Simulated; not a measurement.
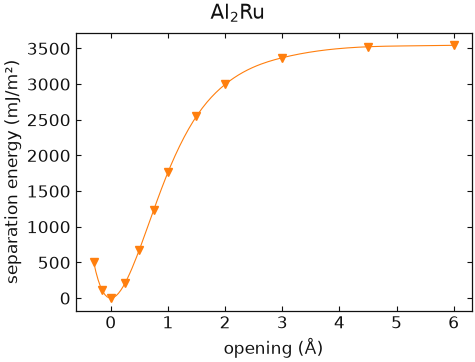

The picture above shows the separation energy against opening for Al₂Ru, space group I4/mmm (No. 139).

Starting cell:
```yaml
crystal:
  lattice:
    - [-3.12182, 0.00000, 0.00000]
    - [0.00000, -3.12182, 0.00000]
    - [0.00000, 0.00000, 16.88997]
  atoms:
    - { symbol: Al, position: [0.00000, 0.00000, 0.20455] }
    - { symbol: Al, position: [0.50000, 0.50000, 0.95455] }
    - { symbol: Al, position: [0.00000, 0.00000, 0.70455] }
    - { symbol: Al, position: [0.50000, 0.50000, 0.45455] }
    - { symbol: Al, position: [0.50000, 0.50000, 0.29545] }
    - { symbol: Al, position: [0.00000, 0.00000, 0.04545] }
    - { symbol: Al, position: [0.50000, 0.50000, 0.79545] }
    - { symbol: Al, position: [0.00000, 0.00000, 0.54545] }
    - { symbol: Ru, position: [0.00000, 0.00000, 0.37500] }
    - { symbol: Ru, position: [0.50000, 0.50000, 0.12500] }
    - { symbol: Ru, position: [0.00000, 0.00000, 0.87500] }
    - { symbol: Ru, position: [0.50000, 0.50000, 0.62500] }
```

Computed with an electronic-structure code: rigid opening of a crystal across a plane by lengthening cell vector c along the normal, one cut a cell, unrelaxed, by plane-wave density functional theory with PAW datasets, free energies less that of the undisturbed cell; scalar-relativistic. Level: r2SCAN, no spin polarisation.

- wave cutoff: 500 eV
- k mesh: 15×15×3
- occupations: Gaussian
- smearing width: 0.15 eV
- k shift: (0, 0, 0) (mesh steps)
- start: relaxed
- height of the cut: 0 (fraction of cell vector c)

From this curve and the settings, what does the calculation give for the traction at the same points?

The traction goes from −39.46 GPa at opening −0.30 Å to 0.03 GPa at 6.00 Å, not monotonically, with a high of 22.27 GPa at 0.75 Å.

| opening (Å) | traction (GPa) |
| --- | --- |
| −0.30 | −39.46 |
| −0.15 | −15.68 |
| 0.00 | −0.02 |
| 0.25 | 14.96 |
| 0.50 | 21.36 |
| 0.75 | 22.27 |
| 1.00 | 19.70 |
| 1.50 | 11.95 |
| 2.00 | 6.34 |
| 3.00 | 2.08 |
| 4.50 | 0.36 |
| 6.00 | 0.03 |

Timing: 12 of the runs behind this (r2SCAN single point; inputs of 12 atoms) took 24 to 43 s of wall time each (median 33 s), on 2 threads of virtual AMD Turin (Zen 5). Launch command: `dft run input.yaml --threads 2 --pin off --max-ram 5120MiB --backend cpu --events-out ev --progress --plain --runs-dir out`. The hosts were shared, so the times are rough. The program was a development build.
